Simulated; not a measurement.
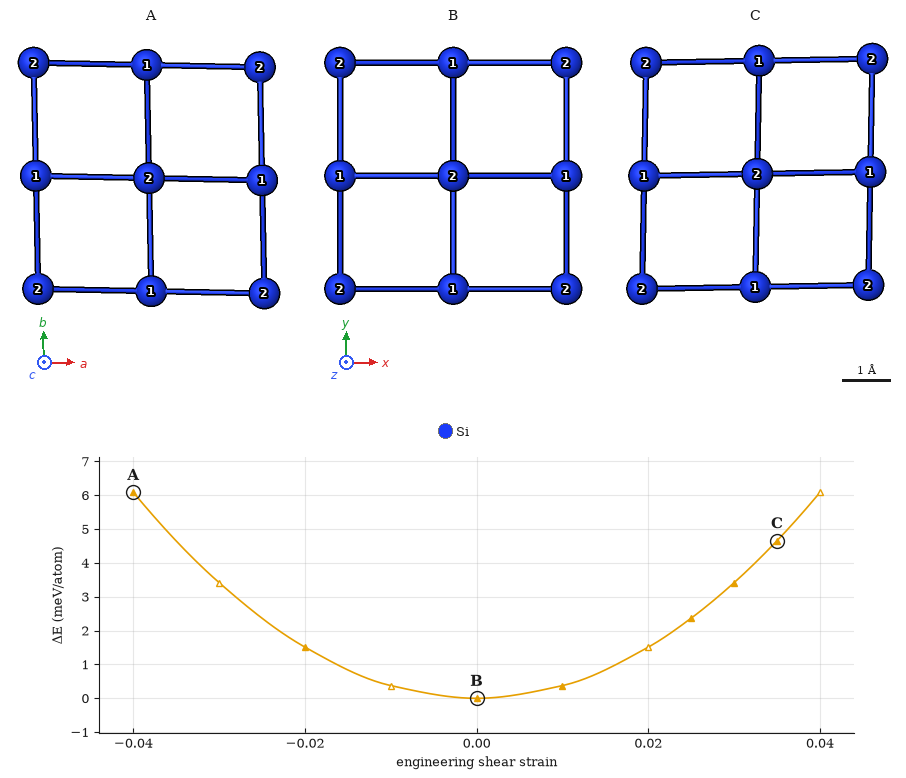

A scan of crystalline Si (I4_1/amd): the cell is strained in shear in the xy plane, with the atoms kept at their fractional coordinates. x, y and z are the Cartesian axes of the input. The lettered frames are marked on the plot. Hollow markers are points alike by symmetry, not computed again. Style: ball-and-stick. Shown: the conventional cell (2 times the calculation's cell), repeated 1 × 1 × 3 with one cell outlined, along the c axis. Lengths and directions refer to the drawn axes.

Method: DFT LDA, scalar-relativistic, plane waves, PAW. Set-up: plane-wave cutoff 420 eV; k-point mesh 26 × 26 × 26; occupations gaussian; smearing width 0.15 eV; no spin polarisation. Energies (free energies at the smearing named) are counted from the relaxed crystal.

Read off the main features of the energy profile.

The lowest computed point lies at the strain 0.00 (0.00 meV/atom). The curvature at zero strain, (1/V) d²E/dε², is about 82 GPa; it is C₆₆ with clamped ions. The distortion takes the space group from I4_1/amd to Fddd. At the strain −0.04 the cell of the drawing goes a 4.765 → 4.766 Å, b 4.765 → 4.766 Å, γ 90.0° → 92.3°.

Timing: 7 of the runs behind this (LDA single point; inputs of 2 atoms) needed 67 s to 1.7 min of wall time each (median 78 s), on one thread of Intel Xeon at 2.5 GHz (Skylake/Cascade Lake). The hosts were shared, so the times are rough. The program was a development build.
